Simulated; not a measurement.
Cell and atoms:

```
In Sb
1.0
     4.12927    0.00000    0.00000
     0.00000    4.12927    0.00000
     0.00000    0.00000    6.14703
In Sb
2 2
Direct
  0.00000 0.00000 0.00000
  0.50000 0.50000 0.50000
  0.50000 0.50000 0.00000
  0.00000 0.00000 0.50000
```

What crystal do these data define?

Answer. The formula is InSb. The lattice is body-centred tetragonal and the space group I4/mmm (No. 139). With Z = 2, the cell contains 2 In, 2 Sb. Each In atom has six Sb in an octahedral arrangement at 2.92 to 3.07 Å around it. Each Sb atom is coordinated by six In in an octahedral arrangement at 2.92 to 3.07 Å. The bonds build a three-dimensional framework.

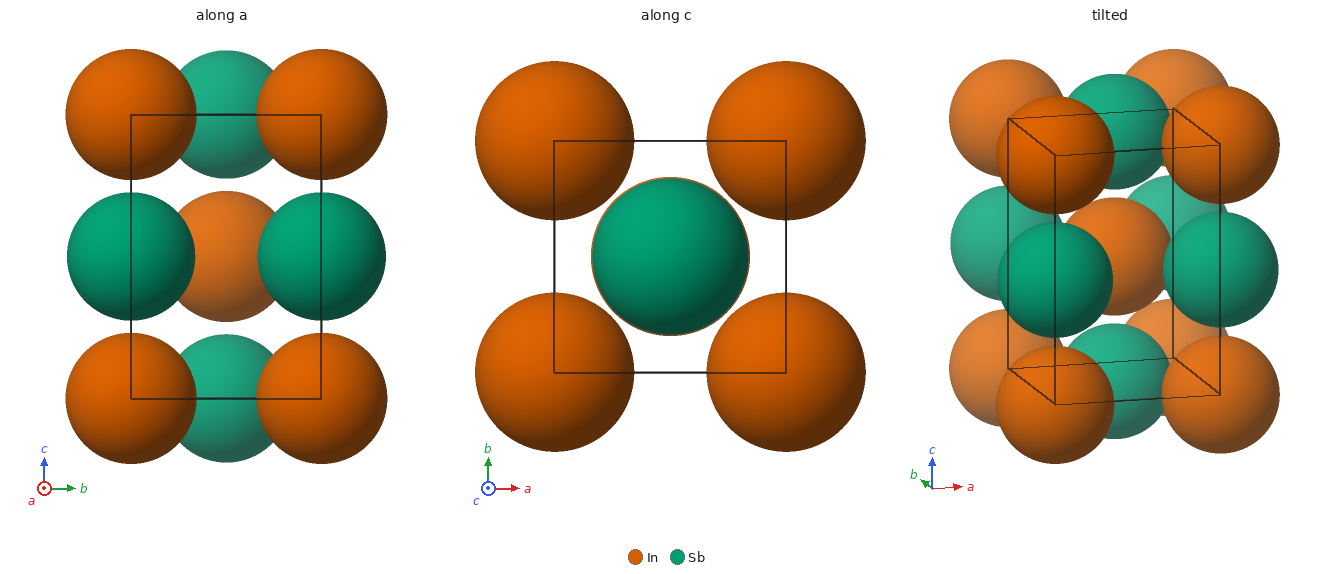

Shown here is a space-filling view of the crystal, taken along the a axis, along the c axis and slightly off an axis. One conventional unit cell is framed, with atoms on its boundary repeated.

It goes back to a structure listed in the Materials Project. The cell was then strained or its atoms displaced on purpose. It was run through an electronic-structure code as a DFT input.

Timing: the PBEsol single point behind this (2 atoms in its input) took 14 s of wall time on one thread of Intel Xeon Platinum 8259CL (Skylake/Cascade Lake), with a peak memory of 0.54 GiB. The host was shared, so the time is rough. The program was a development build.
